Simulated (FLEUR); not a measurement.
## A series of single points on NaCoO$_{2}$

System: NaCoO$_{2}$ (4 atoms in the cell).
Method: Kohn-Sham DFT of a periodic cell, PBEsol, all-electron, spin-polarised (FLEUR MaX-R8.1 (later development tree)).

The 7 runs differ only in the geometry, by an even scaling of the cell at fixed fractional positions. The structure derives from a Materials Project entry.

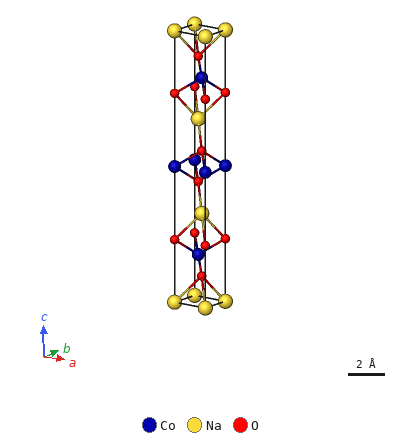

Figure 1. The structure of run 4 (ball-and-stick view of the cell 3 times as large as that of the calculation, set on its symmetry axes, seen slightly off an axis). An atom can appear more than once, as a periodic image.

**Input of run 4**
```
<?xml version="1.0" encoding="UTF-8" standalone="no"?>
<fleurInput fleurInputVersion="0.39">
   <comment>
      NaCoO2                                                                                              
   </comment>
   <calculationSetup>
      <cutoffs Kmax="5.27" Gmax="16.3" GmaxXC="16.3" numbands="0"/>
      <scfLoop itmax="60" minDistance="0.00001" maxIterBroyd="15" imix="Anderson" alpha="0.05" precondParam="0.0" spinf="2.0" sdNocoIR="T"/>
      <coreElectrons ctail="T" frcor="F" kcrel="0" coretail_lmax="0"/>
      <xcFunctional name="PBEs" relativisticCorrections="F"/>
      <magnetism jspins="2"/>
      <soc l_soc="F" theta="0.0" phi="0.0" spav="F"/>
      <expertModes spex="0" secvar="F"/>
      <geometryOptimization l_f="F" forcealpha="1.0" forcemix="BFGS" epsdisp="0.00001" epsforce="0.00001"/>
      <ldaU l_linMix="F" mixParam="0.05" spinf="1.0"/>
   </calculationSetup>
   <cell>
      <bzIntegration valenceElectrons="38.0" mode="hist" fermiSmearingEnergy="0.00183747">
         <kPointListSelection listName="default-1"/>
         <!-- k-points included here -->
         <xi:include xmlns:xi="http://www.w3.org/2001/XInclude" href="kpts.xml"> </xi:include>
      </bzIntegration>
      <!-- symmetry operations included here -->
      <xi:include xmlns:xi="http://www.w3.org/2001/XInclude" href="sym.xml"> </xi:include>
      <bulkLattice scale="1.0">
         <bravaisMatrix>
            <row-1>    2.7224992922917761     1.5718356991777658     9.7257686761443232</row-1>
            <row-2>   -2.7224992922917761     1.5718356991777658     9.7257686761443232</row-2>
            <row-3>    0.0000000000000000    -3.1436713985445039     9.7257686761443232</row-3>
         </bravaisMatrix>
      </bulkLattice>
   </cell>
   <atomSpecies>
      <species name="Cobalt (Co2.000" element="Co" atomicNumber="27">
         <mtSphere radius="1.86" gridPoints="635" logIncrement="0.019"/>
         <atomicCutoffs lmax="8" lnonsphr="8"/>
         <electronConfig flipSpins="F">
            <coreConfig>(1s1/2) (2s1/2) (2p1/2) (2p3/2)</coreConfig>
            <valenceConfig>(3s1/2) (3p1/2) (3p3/2) (4s1/2) (3d3/2) (3d5/2)</valenceConfig>
            <stateOccupation state="(3d3/2)" spinUp="1.5" spinDown="1.3"/>
            <stateOccupation state="(3d5/2)" spinUp="3.0" spinDown="1.2"/>
         </electronConfig>
         <energyParameters s="4" p="4" d="3" f="4"/>
         <lo type="SCLO" l="0" n="3" eDeriv="0"/>
         <lo type="SCLO" l="1" n="3" eDeriv="0"/>
         <lo type="SCLO" l="1" n="3" eDeriv="1"/>
         <lo type="SCLO" l="2" n="3" eDeriv="2"/>
         <lo type="SCLO" l="3" n="4" eDeriv="2"/>
      </species>
      <species name="Sodium (Na)" element="Na" atomicNumber="11">
         <mtSphere radius="2.48" gridPoints="847" logIncrement="0.013"/>
         <atomicCutoffs lmax="10" lnonsphr="10"/>
         <electronConfig flipSpins="F">
            <coreConfig>(1s1/2)</coreConfig>
            <valenceConfig>(2s1/2) (2p1/2) (2p3/2) (3s1/2)</valenceConfig>
            <stateOccupation state="(3s1/2)" spinUp="0.500000" spinDown="0.500000"/>
         </electronConfig>
         <energyParameters s="3" p="2" d="3" f="4"/>
         <lo type="SCLO" l="0" n="2" eDeriv="0"/>
         <lo type="HELO" l="1" n="3" eDeriv="0"/>
         <lo type="HELO" l="1" n="3" eDeriv="1"/>
         <lo type="SCLO" l="2" n="3" eDeriv="2"/>
         <lo type="SCLO" l="3" n="4" eDeriv="2"/>
      </species>
      <species name="Oxygen (O)" element="O" atomicNumber="8">
         <mtSphere radius="1.42" gridPoints="487" logIncrement="0.022"/>
         <atomicCutoffs lmax="8" lnonsphr="8"/>
         <electronConfig flipSpins="F">
            <coreConfig>(1s1/2)</coreConfig>
            <valenceConfig>(2s1/2) (2p1/2) (2p3/2)</valenceConfig>
            <stateOccupation state="(2p1/2)" spinUp="0.666667" spinDown="0.666667"/>
            <stateOccupation state="(2p3/2)" spinUp="1.333333" spinDown="1.333333"/>
         </electronConfig>
         <energyParameters s="2" p="2" d="3" f="4"/>
         <lo type="SCLO" l="0" n="2" eDeriv="2"/>
         <lo type="SCLO" l="1" n="2" eDeriv="2"/>
         <lo type="SCLO" l="2" n="3" eDeriv="2"/>
      </species>
   </atomSpecies>
   <atomGroups>
      <atomGroup species="Cobalt (Co2.000">
         <relPos label="                   1">1.000/2.000 1.000/2.000 1.000/2.000</relPos>
         <force calculate="T" relaxXYZ="TTT"/>
      </atomGroup>
      <atomGroup species="Sodium (Na)">
         <relPos label="                   2">.0000000000 .0000000000 .0000000000</relPos>
         <force calculate="T" relaxXYZ="TTT"/>
      </atomGroup>
      <atomGroup species="Oxygen (O)">
         <relPos label="                   3">-.2305929400 -.2305929400 -.2305929400</relPos>
         <relPos label="                   4">.2305929400 .2305929400 .2305929400</relPos>
         <force calculate="T" relaxXYZ="TTT"/>
      </atomGroup>
   </atomGroups>
   <output dos="F" band="F" slice="F">
      <checks vchk="F" cdinf="F"/>
      <bandDOS minEnergy="-.5*Htr" maxEnergy="0.5*Htr" sigma="0.015" storeEVData="T"/>
      <vacuumDOS vacdos="F" integ="F" star="F" nstars="0" locx1="0.0" locy1="0.0" locx2="0.0" locy2="0.0" nstm="0" tworkf="0.0"/>
      <unfoldingBand unfoldBand="F" supercellX="1" supercellY="1" supercellZ="1"/>
      <plotting iplot="0" polar="F">
         <plot TwoD="T" vec1="  1.0  0.0  0.0" vec2="  0.0  1.0  0.0" vec3="  0.0  0.0  1.0" zero="  0.0  0.0  0.0" file="plot"/>
      </plotting>
      <chargeDensitySlicing numkpt="0" minEigenval="0.0" maxEigenval="0.0" nnne="0" pallst="F"/>
      <specialOutput eonly="F"/>
      <moessbauerParams electricFieldGradient="T" isomerShift="T" coreHyperfine="T" valenceHyperfine="T"/>
      <magneticCircularDichroism mcd="F" energyLo="-10.0" energyUp="0.0"/>
   </output>
  <!-- We include the file relax.xml here to enable relaxations (see documentation) -->
  <xi:include xmlns:xi="http://www.w3.org/2001/XInclude" href="relax.xml"> <xi:fallback/> </xi:include>
</fleurInput>
```

Command:
```bash
inpgen -f crystal.txt -profile fastHighL; mpirun -n 4 fleur_MPI -pe_per_kpt 1
```

Lattice vectors (Å) and fractional positions of run 4:
```
   1.440685    0.831780    5.146655
  -1.440685    0.831780    5.146655
   0.000000   -1.663559    5.146655
Co  0.500000  0.500000  0.500000
Na  0.000000  0.000000  0.000000
O   0.769407  0.769407  0.769407
O   0.230593  0.230593  0.230593
```

Run 6 has the same physical settings and fractional positions; its lattice vectors (Å) are:
```
   1.459643    0.842725    5.214382
  -1.459643    0.842725    5.214382
   0.000000   -1.685451    5.214382
```

**Results, with one run withheld**

```csv
run,volume per atom (Å³),"free energy per atom, from the lowest run given (meV)",gap on the mesh (eV)
1,8.696,16.47,0.98
2,8.881,5.90,0.94
3,9.066,0.58,0.90
4,9.251,0.00,0.86
5,9.436,3.57,0.82
6,9.621,?,?
7,9.806,21.71,0.75
```

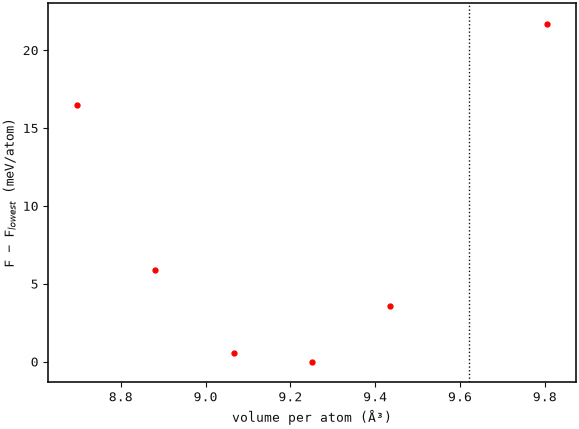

Figure 2. Free energy per atom of the runs given; the dotted line marks run 6.

Estimate the energy of run 6 from the others.

A cubic polynomial in V^(−2/3) (the Birch–Murnaghan form), fitted to the 6 runs given, misses them by at most 0.02 meV per atom. With x = V^(−2/3) − 0.22813 Å⁻², it reads F = −0.30825 + 43.579 x + 2.3358e+05 x² + 2.4646e+05 x³ (meV per atom). At run 6 it gives 10.96 meV per atom, and the run itself gives 10.99. The fit has its minimum at 9.183 Å³ per atom, where V d²F/dV² gives 188 GPa. Cell shape and fractional positions are held, so this is the stiffness under even scaling; the relaxed bulk modulus wasn't computed. The gap on the mesh goes, without turning, from 0.98 eV in run 1 to 0.75 eV in run 7; run 6 has 0.79 eV. These are gaps of this functional on this mesh, which can miss the band edges; they aren't the measured gap.

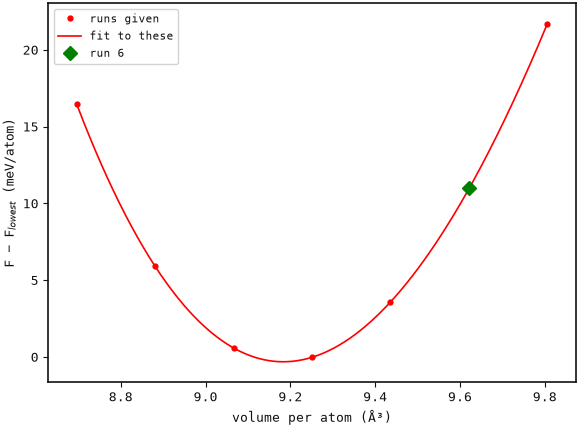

Figure 3. The fit and the withheld run.

**End of the output (run 6)**
```
[...]

 Iteration:    36   Distance:       0.00854925 me/bohr^3

 Iteration:    37   Distance:       0.00776981 me/bohr^3

 Iteration:    38   Distance:       0.00261727 me/bohr^3

 Iteration:    39   Distance:       0.00128705 me/bohr^3

 Iteration:    40   Distance:       0.00240912 me/bohr^3

 Iteration:    41   Distance:       0.00123360 me/bohr^3

 Iteration:    42   Distance:       0.00020988 me/bohr^3

 Iteration:    43   Distance:       0.00042913 me/bohr^3

 Iteration:    44   Distance:       0.00041647 me/bohr^3

 Iteration:    45   Distance:       0.00011336 me/bohr^3

 Iteration:    46   Distance:       0.00005715 me/bohr^3

 Iteration:    47   Distance:       0.00003698 me/bohr^3

 Iteration:    48   Distance:       0.00003021 me/bohr^3

 Iteration:    49   Distance:       0.00001392 me/bohr^3

 Iteration:    50   Distance:       0.00000787 me/bohr^3

 ********************************************************************
 Run finished successfully
 Stop message:
   all done
 ********************************************************************
```

Notes: Semilocal DFT without U tends to delocalise the d electrons of such compounds and to underestimate the gap.

Wall time of the runs with 4 atoms in the input: PBEsol single point, 4.6 min; PBEsol equation of state (6 runs), 3.9 to 8.8 min each. They ran on 4 MPI ranks of Intel Xeon 6975P-C (Granite Rapids). Each time covers all that its run computed. The hosts were shared, so the times are rough.
